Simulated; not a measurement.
System: Al₂O₃, space group C2/c (No. 15).

Structure:
```xyz
10
Lattice="4.3706 -2.8526 0.0261 4.3706 2.8526 0.0261 -2.1301 0.0000 4.6236" Properties=species:S:1:pos:R:3 pbc="T T T"
Al    0.2089    0.5183    2.6888
Al    6.4021   -0.5183    1.9870
Al    1.2740   -0.5183    0.3770
Al    5.3371    0.5183    4.2987
O     1.7555    0.6239    1.6297
O     3.8380    2.6167    1.1820
O     5.9206    0.6239    0.7342
O     4.8556   -0.6239    3.0460
O     2.7730   -2.6167    3.4938
O     0.6904   -0.6239    3.9415
```

Calculation: all atoms of one element of a crystal moved along a line, all else fixed, by plane-wave density functional theory with PAW datasets, free energies less that of the undisturbed cell, pressure positive in compression; scalar-relativistic. Level: r2SCAN, no spin polarisation.

```json
{"setting": "wave cutoff", "value": "500 eV"}
{"setting": "k mesh", "value": "6×6×6"}
{"setting": "occupations", "value": "Gaussian"}
{"setting": "smearing width", "value": "0.05 eV"}
{"setting": "k shift", "value": "(0, 0, 0) (mesh steps)"}
{"setting": "start", "value": "relaxed"}
{"setting": "moved element", "value": "Al"}
{"setting": "direction", "value": "(-0.909, -0.1421, 0.3919) (Cartesian unit vector)"}
```

The points at displacement −0.15, −0.05, 0.1 and 0.2 follow from computed ones by symmetry.

What does the calculation give for the energy change, force along the direction (sum over moved atoms), pressure and gap on the k mesh against displacement? The displacement takes the values −0.200, −0.150, −0.100, −0.050, 0.000, 0.050, 0.100, 0.125, 0.150, 0.175, 0.200 Å.

The energy rises on both sides of the starting structure, which is therefore the lowest of these points. The energy change is 0.8568 eV/cell at displacement −0.200 Å and 0.8568 eV/cell at 0.200 Å; the lowest computed point is at displacement 0.000 Å (0.0000 eV/cell). The force along the direction (sum over moved atoms) falls from 9.8 eV/Å at displacement −0.200 Å to −9.8 eV/Å at 0.200 Å, and changes sign near 0.000 Å. The pressure goes from 3.895 GPa at displacement −0.200 Å to 3.895 GPa at 0.200 Å, not monotonically, with a low of 0.015 GPa at 0.000 Å.

```json
{"displacement (Å)": "-0.200", "energy change (eV/cell)": "0.8568", "force along the direction (sum over moved atoms) (eV/Å)": "9.8", "pressure (GPa)": "3.895", "gap on the k mesh (eV)": "4.963"}
{"displacement (Å)": "-0.150", "energy change (eV/cell)": "0.4528", "force along the direction (sum over moved atoms) (eV/Å)": "6.5", "pressure (GPa)": "2.130", "gap on the k mesh (eV)": "5.164"}
{"displacement (Å)": "-0.100", "energy change (eV/cell)": "0.1921", "force along the direction (sum over moved atoms) (eV/Å)": "4.0", "pressure (GPa)": "0.934", "gap on the k mesh (eV)": "5.339"}
{"displacement (Å)": "-0.050", "energy change (eV/cell)": "0.0467", "force along the direction (sum over moved atoms) (eV/Å)": "1.9", "pressure (GPa)": "0.242", "gap on the k mesh (eV)": "5.413"}
{"displacement (Å)": "0.000", "energy change (eV/cell)": "0.0000", "force along the direction (sum over moved atoms) (eV/Å)": "0.0", "pressure (GPa)": "0.015", "gap on the k mesh (eV)": "5.438"}
{"displacement (Å)": "0.050", "energy change (eV/cell)": "0.0467", "force along the direction (sum over moved atoms) (eV/Å)": "-1.9", "pressure (GPa)": "0.242", "gap on the k mesh (eV)": "5.413"}
{"displacement (Å)": "0.100", "energy change (eV/cell)": "0.1921", "force along the direction (sum over moved atoms) (eV/Å)": "-4.0", "pressure (GPa)": "0.934", "gap on the k mesh (eV)": "5.339"}
{"displacement (Å)": "0.125", "energy change (eV/cell)": "0.3066", "force along the direction (sum over moved atoms) (eV/Å)": "-5.2", "pressure (GPa)": "1.466", "gap on the k mesh (eV)": "5.257"}
{"displacement (Å)": "0.150", "energy change (eV/cell)": "0.4528", "force along the direction (sum over moved atoms) (eV/Å)": "-6.5", "pressure (GPa)": "2.130", "gap on the k mesh (eV)": "5.164"}
{"displacement (Å)": "0.175", "energy change (eV/cell)": "0.6346", "force along the direction (sum over moved atoms) (eV/Å)": "-8.0", "pressure (GPa)": "2.937", "gap on the k mesh (eV)": "5.066"}
{"displacement (Å)": "0.200", "energy change (eV/cell)": "0.8568", "force along the direction (sum over moved atoms) (eV/Å)": "-9.8", "pressure (GPa)": "3.895", "gap on the k mesh (eV)": "4.963"}
```

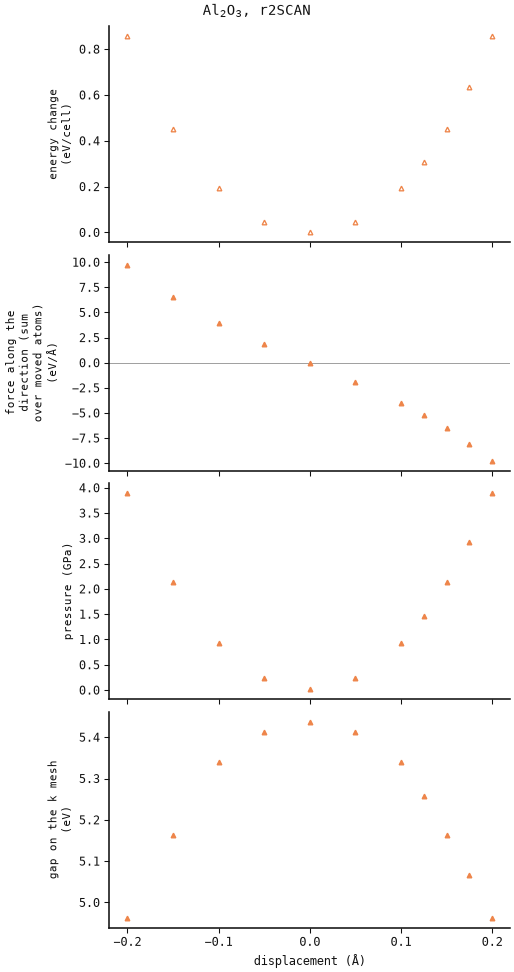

Cost: 7 of the runs behind this (r2SCAN single point; inputs of 10 atoms) took 20 to 49 s of wall time each (median 40 s), on 2 threads of Intel Xeon Platinum 8488C (Sapphire Rapids). Launch command: `dft run input.yaml --threads 2 --pin off --max-ram 5120MiB --backend cpu --events-out ev --progress --plain --runs-dir out`. The hosts were shared, and the program was a development build.
